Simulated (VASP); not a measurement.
Input of the run:

POSCAR:
```
Si2N2O
1.0
    4.4640200000     -2.7596800000      0.0000000000
    4.4640200000      2.7596800000      0.0000000000
    0.0000000000      0.0000000000      4.8669700000
Si N O
4 4 2
Direct
    0.0260900000      0.3274600000      0.2710200000
    0.9739100000      0.6725400000      0.7710200000
    0.3274600000      0.0260900000      0.7710200000
    0.6725400000      0.9739100000      0.2710200000
    0.0944900000      0.3425100000      0.6160400000
    0.9055100000      0.6574900000      0.1160400000
    0.3425100000      0.0944900000      0.1160400000
    0.6574900000      0.9055100000      0.6160400000
    0.7890900000      0.2109100000      0.2186000000
    0.2109100000      0.7890900000      0.7186000000
```

INCAR.step1:
```
ALGO = Normal ; EDIFF = 1E-5
ENCUT = 520 ; GGA = PE
ISIF = 2 ; ISMEAR = 0
LASPH = T ; LCHARG = F
LREAL = F ; LWAVE = T
NELM = 60 ; PREC = Accurate
SIGMA = 0.02
```

INCAR.step2:
```
ALGO = Normal ; EDIFF = 1E-7
ENCUT = 520 ; ISIF = 2
ISMEAR = 0 ; ISTART = 1
LASPH = T ; LCHARG = F
LREAL = F ; LWAVE = F
METAGGA = MBJ ; NELM = 60
PREC = Accurate ; SIGMA = 0.02
```

KPOINTS:
```
k-points
0
Gamma
  4 4 4
```

KPOINTS_OPT:
```
path GXSRAZGYX1A1TY,ZT
15
line-mode
reciprocal
 0.0000000000  0.0000000000  0.0000000000  G
 0.3455443912 -0.3455443912  0.0000000000  X

 0.3455443912 -0.3455443912  0.0000000000  X
 0.0000000000 -0.5000000000  0.0000000000  S

 0.0000000000 -0.5000000000  0.0000000000  S
 0.0000000000 -0.5000000000 -0.5000000000  R

 0.0000000000 -0.5000000000 -0.5000000000  R
 0.3455443912 -0.3455443912 -0.5000000000  A

 0.3455443912 -0.3455443912 -0.5000000000  A
 0.0000000000  0.0000000000 -0.5000000000  Z

 0.0000000000  0.0000000000 -0.5000000000  Z
 0.0000000000  0.0000000000  0.0000000000  G

 0.0000000000  0.0000000000  0.0000000000  G
-0.5000000000 -0.5000000000  0.0000000000  Y

-0.5000000000 -0.5000000000  0.0000000000  Y
-0.3455443912 -0.6544556088  0.0000000000  X1

-0.3455443912 -0.6544556088  0.0000000000  X1
-0.3455443912 -0.6544556088 -0.5000000000  A1

-0.3455443912 -0.6544556088 -0.5000000000  A1
-0.5000000000 -0.5000000000 -0.5000000000  T

-0.5000000000 -0.5000000000 -0.5000000000  T
-0.5000000000 -0.5000000000  0.0000000000  Y

 0.0000000000  0.0000000000 -0.5000000000  Z
-0.5000000000 -0.5000000000 -0.5000000000  T
```

System: Si$_{2}$N$_{2}$O, space group Cmc2_1, 10 atoms in the primitive cell.

Level of theory: TB-mBJ, VASP PAW PBE potentials, release 64 (Si, N, O), no spin polarisation, no spin-orbit coupling, 4×4×4 k mesh, 520 eV cutoff, Gaussian smearing of 0.02 eV; code VASP 6.6.1.

Predict the main features of the band structure. The path is Γ–X–S–R–A–Z–Γ–Y–X1–A1–T–Y|Z–T.

An insulator. The gap along this path is 6.78 eV and direct: both edges lie at Γ. The top valence level at Γ is a single band, not degenerate (spin aside). The top valence band spans 1.0 eV and the lowest conduction band 1.8 eV. The direct gaps are 8.97 eV at S, 8.18 eV at T and 9.11 eV at A1.

The PAW data sets were made with another functional. This is a model potential built to give gaps, with no total energy. The cell comes from a database of computed structures, and whether it is the stable form of this composition wasn't checked. The cell was derived from a database entry in an earlier step, so it needn't be the measured one. In reduced coordinates of the cell that was run, X is (0.346, −0.346, 0), S is (0, −0.5, 0), R is (0, −0.5, −0.5), A is (0.346, −0.346, −0.5), Z is (0, 0, −0.5), Y is (−0.5, −0.5, 0), X1 is (−0.346, −0.654, 0), A1 is (−0.346, −0.654, −0.5) and T is (−0.5, −0.5, −0.5).

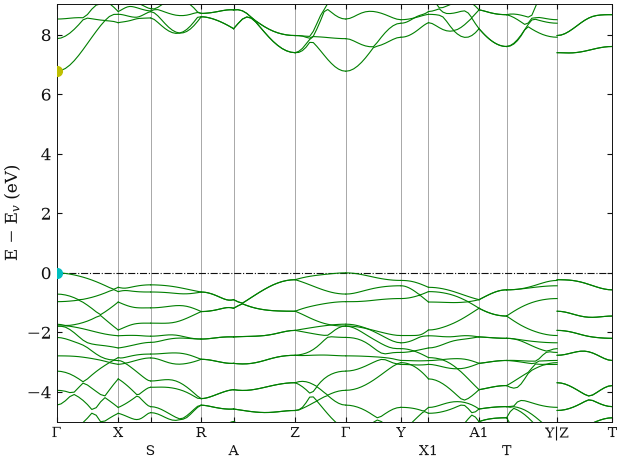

Band structure. Energies are counted from the top of the valence band.

Run time: the TB-mBJ band structure behind this (10 atoms in its input) needed 8.5 min of wall time on one MPI rank of AMD EPYC 9R45 (Zen 5). The command was `mpirun -np 1 vasp_std > vasp.out`. The host was shared with other jobs.
